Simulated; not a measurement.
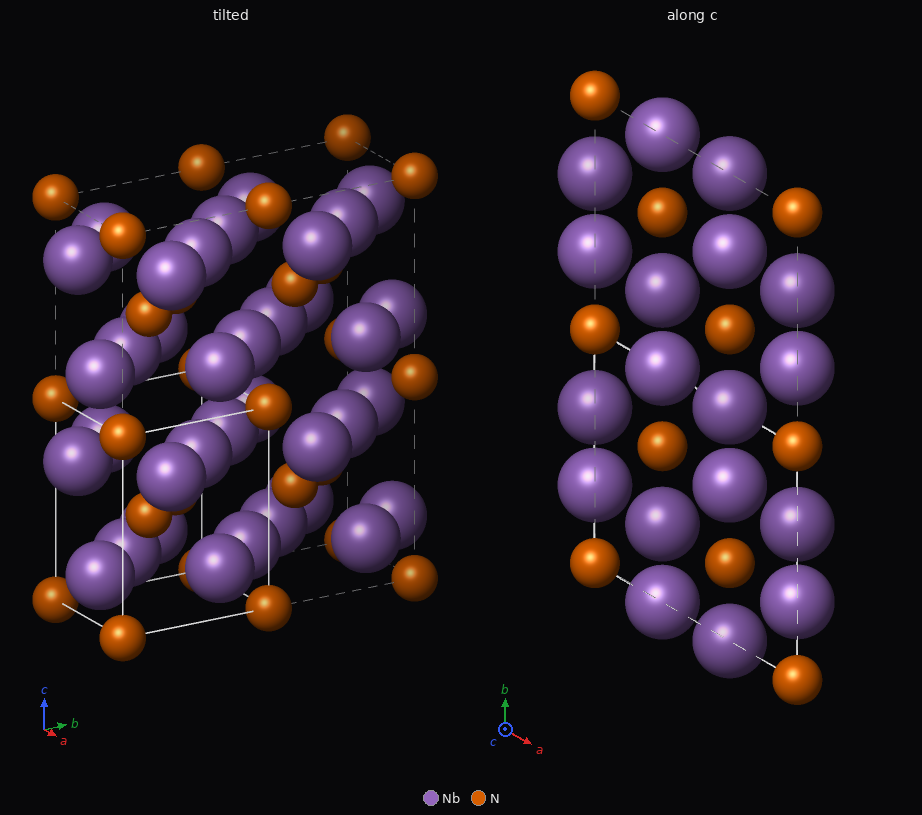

View slightly off an axis and along the c axis, drawn as a spheres-only model. A 1×2×2 array of cells is drawn; the conventional unit cell has the solid edges. Cell: a = 5.260 Å, b = 5.260 Å, c = 4.942 Å, α = 90.00°, β = 90.00°, γ = 120.00°.

Describe the crystal.

The stoichiometry is Nb$_{2}$N. Space group: P-31m (No. 162). Lattice: primitive hexagonal. One cell contains 6 Nb, 3 N, 9 atoms in all.

The structure was taken from a structure listed in the Materials Project. It was relaxed at fixed volume with DFT PBE, scalar-relativistic, plane waves, PAW.

At this level of theory the cell isn't at rest (compressed, at 8 GPa), so its distances can differ from those at equilibrium, the more so the softer the solid.

The PBE fixed-volume relaxation behind this (9 atoms in its input) needed 5.4 min of wall time on 2 threads of Intel Xeon at 2.5 GHz (Skylake/Cascade Lake), with a peak memory of 0.88 GiB. The host was shared with other jobs. The program was a development build.
